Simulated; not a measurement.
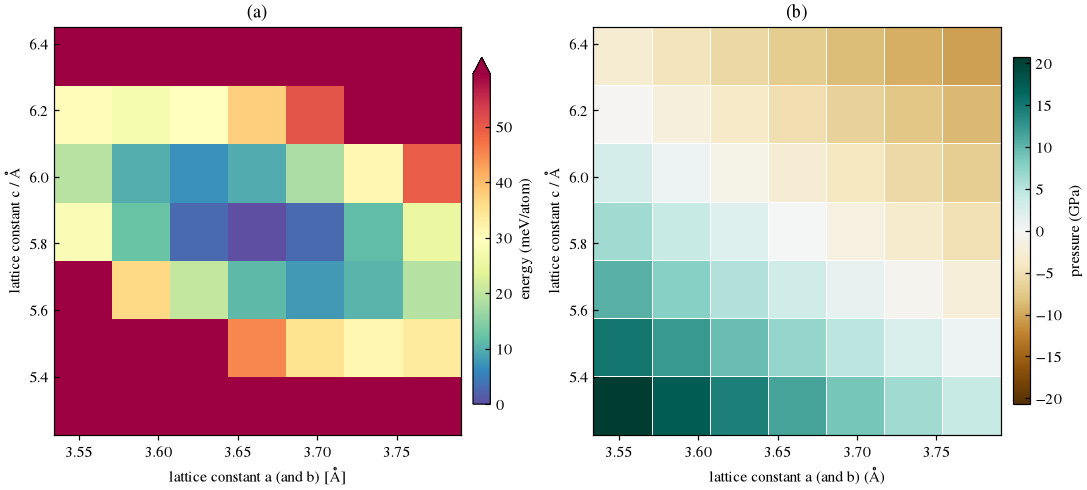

ZrSe₂ (P-3m1, No. 164; 3 atoms in the cell). The energy is mapped over the lattice constants a and c of the conventional cell. Coordinates scanned: (1) lattice constant a (and b); (2) lattice constant c. Nothing is relaxed (fractional coordinates fixed). The scan uses a 7 × 7 grid. Points are written as (first, second). Energies: meV/atom, counted from the lowest grid point. The calculation used DFT PBEsol+D3(BJ), scalar-relativistic, plane waves, PAW. Settings: cutoff 420 eV, k-mesh 12×12×8 in the order of the run's cell vectors, gaussian smearing 0.15 eV, no spin polarisation.

Panel (a) is the energy and panel (b) the computed pressure on the same grid.

In the figure: one coloured cell a grid point, one colour for all values above the top of the scale.

### How does the pressure vary over the map, and what is it at the lowest grid point?

It runs from −10.4 GPa at (3.772 Å, 6.364 Å) to 20.7 GPa at (3.552 Å, 5.313 Å). At the lowest grid point, (3.662 Å, 5.838 Å), it is 0.0 GPa.

PAW datasets: the set soft_1.

Run time: the run behind this (3 atoms in its input) took 13 min of wall time on one thread of Arm Neoverse V1. Command: `dft run input.yaml --threads 1 --pin off --max-ram 2048MiB --backend cpu --events-out ev --progress --plain --runs-dir out`. The host was shared, so the time is rough. The program was a development build.
